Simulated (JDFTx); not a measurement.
**Geometry relaxation of TiRh (part 1 of 2)**

System: TiRh (Pm-3m, 2 atoms in the cell).
Method: Kohn-Sham DFT of a periodic cell, r2SCAN, SG15-PBE-1.2, no spin polarisation (JDFTx 1.7.0 (patched build)).

The structure derives from a Materials Project entry.

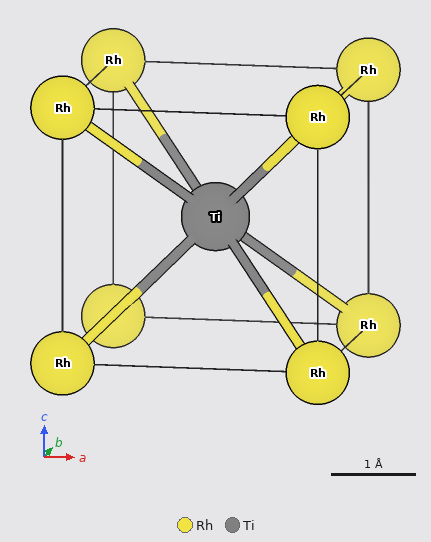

Figure 1. The structure as given in the input (ball-and-stick view of the cell of the calculation, seen slightly off an axis). An atom can appear more than once, as a periodic image.

Input file:
```
lattice \
    5.8868786029     0.0000000000     0.0000000000 \
    0.0000000000     5.8868786029     0.0000000000 \
    0.0000000000     0.0000000000     5.8868786029
coords-type Cartesian
ion Rh     0.0000000000     0.0000000000     0.0000000000 1
ion Ti     2.9434393014     2.9434393014     2.9434393014 1

ion-species pseudo/Rh.upf
ion-species pseudo/Ti.upf
elec-cutoff 40 320
elec-ex-corr mgga-x-r2scan mgga-c-r2scan
kpoint-folding 3 3 3
elec-smearing Fermi 0.0018374661
elec-n-bands 21
electronic-SCF nIterations 100 energyDiffThreshold 1e-09
electronic-minimize nIterations 30 energyDiffThreshold 1e-7
forces-output-coords Cartesian
lattice-minimize nIterations 40 energyDiffThreshold 1e-6

dump-name run.$VAR
dump End Ecomponents EigStats BandEigs Kpoints Forces Stress
```

Hardware: 1 thread of Intel Xeon (Granite Rapids), 32 GiB of memory available, shared host.

Command:
```bash
jdftx -c 1 -i TiRh.in -o TiRh.out
```

Log:
```
*************** JDFTx 1.7.0 (patched build) ***************

Input parsed successfully to the following command list (including defaults):
[... the input with its defaults ...]

---------- Setting up symmetries ----------

Found 48 point-group symmetries of the bravais lattice
Found 48 space-group symmetries with basis
Applied RMS atom displacement 4.33016e-11 bohrs to make symmetries exact.

---------- Initializing the Grid ----------
R =
[      5.88688            0            0  ]
[            0      5.88688            0  ]
[            0            0      5.88688  ]
unit cell volume = 204.012
G =
[    1.06732          0          0  ]
[          0    1.06732          0  ]
[          0          0    1.06732  ]
Minimum fftbox size, Smin = [  48  48  48  ]
Chosen fftbox size, S = [  48  48  48  ]

---------- Initializing tighter grid for wavefunction operations ----------
R =
[      5.88688            0            0  ]
[            0      5.88688            0  ]
[            0            0      5.88688  ]
unit cell volume = 204.012
G =
[    1.06732          0          0  ]
[          0    1.06732          0  ]
[          0          0    1.06732  ]
Minimum fftbox size, Smin = [  36  36  36  ]
Chosen fftbox size, S = [  36  36  36  ]

---------- Exchange Correlation functional ----------
Initialized LibXC exchange functional 'Re-regularized SCAN exchange by Furness et al'
Initialized LibXC correlation functional 'Re-regularized SCAN correlation by Furness et al'

---------- Setting up pseudopotentials ----------
Width of ionic core gaussian charges (only for fluid interactions / plotting) set to 0

Reading pseudopotential file 'pseudo/Rh.upf':
  'Rh' pseudopotential, 'PBE' functional
  Generated using ONCVPSP code by D. R. Hamann
  17 valence electrons, 0 orbitals, 6 projectors, 602 radial grid points, with lMax = 2
  Core radius for overlap checks: 2.30 bohrs.

Reading pseudopotential file 'pseudo/Ti.upf':
  'Ti' pseudopotential, 'PBE' functional
  Generated using ONCVPSP code by D. R. Hamann
  12 valence electrons, 0 orbitals, 6 projectors, 602 radial grid points, with lMax = 2
  Core radius for overlap checks: 2.07 bohrs.

Initialized 2 species with 2 total atoms.

Folded 1 k-points by 3x3x3 to 27 k-points.

---------- Setting up k-points, bands, fillings ----------
Reduced to 4 k-points under symmetry.
Computing the number of bands and number of electrons
Calculating initial fillings.
nElectrons:  29.000000   nBands: 21   nStates: 4

----- Setting up reduced wavefunction bases (one per k-point) -----
average nbasis = 2467.963 , ideal nbasis = 2465.127

---------- Setting up ewald sum ----------
Optimum gaussian width for ewald sums = 2.092298 bohr.
Real space sum over 1331 unit cells with max indices [  5  5  5  ]
Reciprocal space sum over 2197 terms with max indices [  6  6  6  ]

---------- Allocating electronic variables ----------
Initializing wave functions:  (No orbitals for LCAO)  bandwidth-limited random numbers

--------- Lattice Minimization ---------

Setting the auxilliary hamiltonian equal to the subspace hamiltonian.

-------- Electronic minimization -----------
Will mix electronic and kinetic density at each iteration.
	FillingsUpdate:  mu: +1.508909926  nElectrons: 29.000000
	FillingsUpdate:  mu: +0.185274454  nElectrons: 29.000000
SCF: Cycle:  0   F: -157.902113347083173   dF: -4.386e+01   |Residual|: 1.312e+01   |deigs|: 2.332e+00
	FillingsUpdate:  mu: +0.049478785  nElectrons: 29.000000
SCF: Cycle:  1   F: -158.713568422859851   dF: -8.115e-01   |Residual|: 1.214e+01   |deigs|: 8.634e-01
	FillingsUpdate:  mu: +0.862936855  nElectrons: 29.000000
SCF: Cycle:  2   F: -162.534866137721963   dF: -3.821e+00   |Residual|: 7.056e+00   |deigs|: 1.355e+00
	FillingsUpdate:  mu: +0.595683822  nElectrons: 29.000000
SCF: Cycle:  3   F: -163.417836961185458   dF: -8.830e-01   |Residual|: 4.680e+00   |deigs|: 7.145e-01
	FillingsUpdate:  mu: +0.812849621  nElectrons: 29.000000
SCF: Cycle:  4   F: -165.341478404976442   dF: -1.924e+00   |Residual|: 4.243e+00   |deigs|: 6.001e-01
	FillingsUpdate:  mu: +0.735572359  nElectrons: 29.000000
SCF: Cycle:  5   F: -166.240807942593307   dF: -8.993e-01   |Residual|: 1.785e+00   |deigs|: 1.404e-01
	FillingsUpdate:  mu: +0.719358165  nElectrons: 29.000000
SCF: Cycle:  6   F: -165.511430245586496   dF: +7.294e-01   |Residual|: 2.184e+00   |deigs|: 4.421e-02
	FillingsUpdate:  mu: +0.705028855  nElectrons: 29.000000
SCF: Cycle:  7   F: -166.297031705938451   dF: -7.856e-01   |Residual|: 1.787e-01   |deigs|: 7.097e-02
	FillingsUpdate:  mu: +0.701410941  nElectrons: 29.000000
SCF: Cycle:  8   F: -166.290965350139572   dF: +6.066e-03   |Residual|: 2.174e-01   |deigs|: 5.396e-03
	FillingsUpdate:  mu: +0.706880997  nElectrons: 29.000000
SCF: Cycle:  9   F: -166.243026572021421   dF: +4.794e-02   |Residual|: 5.098e-01   |deigs|: 2.648e-02
	FillingsUpdate:  mu: +0.705974278  nElectrons: 29.000000
SCF: Cycle: 10   F: -166.292305646049414   dF: -4.928e-02   |Residual|: 2.806e-01   |deigs|: 7.476e-03
	FillingsUpdate:  mu: +0.703755831  nElectrons: 29.000000
SCF: Cycle: 11   F: -166.305693694498103   dF: -1.339e-02   |Residual|: 1.497e-01   |deigs|: 4.918e-03
	FillingsUpdate:  mu: +0.703403682  nElectrons: 29.000000
SCF: Cycle: 12   F: -166.311448335152789   dF: -5.755e-03   |Residual|: 2.763e-02   |deigs|: 4.037e-03
	FillingsUpdate:  mu: +0.703987169  nElectrons: 29.000000
SCF: Cycle: 13   F: -166.311432546509991   dF: +1.579e-05   |Residual|: 2.747e-02   |deigs|: 1.304e-03
	FillingsUpdate:  mu: +0.704710300  nElectrons: 29.000000
SCF: Cycle: 14   F: -166.311539468353004   dF: -1.069e-04   |Residual|: 7.704e-03   |deigs|: 1.143e-03
	FillingsUpdate:  mu: +0.704522336  nElectrons: 29.000000
SCF: Cycle: 15   F: -166.311549300415095   dF: -9.832e-06   |Residual|: 3.685e-03   |deigs|: 2.550e-04
	FillingsUpdate:  mu: +0.704399003  nElectrons: 29.000000
SCF: Cycle: 16   F: -166.311550124786407   dF: -8.244e-07   |Residual|: 9.074e-04   |deigs|: 1.631e-04
	FillingsUpdate:  mu: +0.704431292  nElectrons: 29.000000
SCF: Cycle: 17   F: -166.311550151846149   dF: -2.706e-08   |Residual|: 1.100e-03   |deigs|: 4.168e-05
	FillingsUpdate:  mu: +0.704424434  nElectrons: 29.000000
SCF: Cycle: 18   F: -166.311550167847628   dF: -1.600e-08   |Residual|: 4.765e-04   |deigs|: 1.194e-05
	FillingsUpdate:  mu: +0.704409459  nElectrons: 29.000000
SCF: Cycle: 19   F: -166.311550171060532   dF: -3.213e-09   |Residual|: 1.469e-04   |deigs|: 1.976e-05
	FillingsUpdate:  mu: +0.704409406  nElectrons: 29.000000
SCF: Cycle: 20   F: -166.311550174005674   dF: -2.945e-09   |Residual|: 4.706e-05   |deigs|: 5.003e-06
	FillingsUpdate:  mu: +0.704409262  nElectrons: 29.000000
SCF: Cycle: 21   F: -166.311550174752512   dF: -7.468e-10   |Residual|: 3.958e-05   |deigs|: 9.996e-07
	FillingsUpdate:  mu: +0.704410330  nElectrons: 29.000000
SCF: Cycle: 22   F: -166.311550174810037   dF: -5.753e-11   |Residual|: 1.170e-05   |deigs|: 1.660e-06
SCF: Converged (|Delta E|<1.000000e-09 for 2 iters).

Setting wave functions to eigenvectors of Hamiltonian
# Lattice vectors:
R =
[      5.88688            0            0  ]
[            0      5.88688            0  ]
[            0            0      5.88688  ]
unit cell volume = 204.012

# Strain tensor in Cartesian coordinates:
[            0            0            0  ]
[            0            0            0  ]
[            0            0            0  ]

# Stress tensor in Cartesian coordinates [Eh/a0^3]:
[  0.000260865            0            0  ]
[            0  0.000260865            0  ]
[            0            0  0.000260865  ]

# Ionic positions in cartesian coordinates:
ion Rh  -0.000000000025000  -0.000000000025000  -0.000000000025000 1
ion Ti   2.943439301425000   2.943439301425000   2.943439301425000 1

# Forces in Cartesian coordinates:
force Rh   0.000000000000000   0.000000000000000  -0.000000000000000 1
force Ti  -0.000000000000000  -0.000000000000000  -0.000000000000000 1

# Energy components:
   Eewald =     -132.1362125269702403
       EH =       30.3645336534202883
     Eloc =      -97.6184120812592226
      Enl =       -5.2711315924574151
      Exc =      -18.1531914781203909
       KE =       56.5050753095915468
-------------------------------------
     Etot =     -166.3093387157954339
       TS =        0.0022114590145987
-------------------------------------
        F =     -166.3115501748100371

LatticeMinimize: Iter:   0  F: -166.311550174810037  |grad|_K:  1.566e-02

-------- Electronic minimization -----------
Will mix electronic and kinetic density at each iteration.
	FillingsUpdate:  mu: +0.704410330  nElectrons: 29.000000
	FillingsUpdate:  mu: +0.711014695  nElectrons: 29.000000
SCF: Cycle:  0   F: -166.310422273711339   dF: +8.617e-04   |Residual|: 1.197e-01   |deigs|: 2.523e-05
	FillingsUpdate:  mu: +0.709154328  nElectrons: 29.000000
SCF: Cycle:  1   F: -166.309085515479438   dF: +1.337e-03   |Residual|: 1.112e-01   |deigs|: 6.453e-03
	FillingsUpdate:  mu: +0.708516114  nElectrons: 29.000000
SCF: Cycle:  2   F: -166.311575593116089   dF: -2.490e-03   |Residual|: 3.664e-02   |deigs|: 4.370e-03
	FillingsUpdate:  mu: +0.708252679  nElectrons: 29.000000
SCF: Cycle:  3   F: -166.311778547589284   dF: -2.030e-04   |Residual|: 6.079e-03   |deigs|: 1.002e-03
	FillingsUpdate:  mu: +0.708313321  nElectrons: 29.000000
SCF: Cycle:  4   F: -166.311779868617208   dF: -1.321e-06   |Residual|: 3.576e-03   |deigs|: 7.637e-05
	FillingsUpdate:  mu: +0.708341858  nElectrons: 29.000000
SCF: Cycle:  5   F: -166.311781558500115   dF: -1.690e-06   |Residual|: 1.394e-03   |deigs|: 6.483e-05
	FillingsUpdate:  mu: +0.708384920  nElectrons: 29.000000
SCF: Cycle:  6   F: -166.311781690307185   dF: -1.318e-07   |Residual|: 7.638e-04   |deigs|: 6.111e-05
	FillingsUpdate:  mu: +0.708372823  nElectrons: 29.000000
SCF: Cycle:  7   F: -166.311781754281895   dF: -6.397e-08   |Residual|: 1.453e-04   |deigs|: 2.317e-05
	FillingsUpdate:  mu: +0.708363908  nElectrons: 29.000000
SCF: Cycle:  8   F: -166.311781757373922   dF: -3.092e-09   |Residual|: 1.165e-04   |deigs|: 1.277e-05
	FillingsUpdate:  mu: +0.708367325  nElectrons: 29.000000
SCF: Cycle:  9   F: -166.311781758061215   dF: -6.873e-10   |Residual|: 3.044e-05   |deigs|: 5.291e-06
	FillingsUpdate:  mu: +0.708367347  nElectrons: 29.000000
SCF: Cycle: 10   F: -166.311781758373144   dF: -3.119e-10   |Residual|: 1.871e-05   |deigs|: 4.027e-07
SCF: Converged (|Delta E|<1.000000e-09 for 2 iters).

Setting wave functions to eigenvectors of Hamiltonian
# Lattice vectors:
R =
[      5.87784            0            0  ]
[            0      5.87784            0  ]
[            0            0      5.87784  ]
unit cell volume = 203.073

# Strain tensor in Cartesian coordinates:
[  -0.00153568            0            0  ]
[            0  -0.00153568            0  ]
[            0            0  -0.00153568  ]

# Stress tensor in Cartesian coordinates [Eh/a0^3]:
[  0.000232711            0            0  ]
[            0  0.000232711            0  ]
[            0            0  0.000232711  ]

# Ionic positions in cartesian coordinates:
ion Rh  -0.000000000024962  -0.000000000024962  -0.000000000024962 1
ion Ti   2.938919115464766   2.938919115464766   2.938919115464766 1

# Forces in Cartesian coordinates:
force Rh  -0.000000000000000  -0.000000000000000   0.000000000000000 1
force Ti   0.000000000000000   0.000000000000000  -0.000000000000000 1

# Energy components:
   Eewald =     -132.3394437930372192
       EH =       30.2651950479322771
     Eloc =      -97.3222738049766178
      Enl =       -5.2703932409681080
      Exc =      -18.1573694562662951
       KE =       56.5147140369419532
-------------------------------------
     Etot =     -166.3095712103740311
       TS =        0.0022105479991148
-------------------------------------
        F =     -166.3117817583731437

LatticeMinimize: Iter:   1  F: -166.311781758373144  |grad|_K:  1.390e-02  alpha:  1.000e+00  linmin: -1.000e+00
```
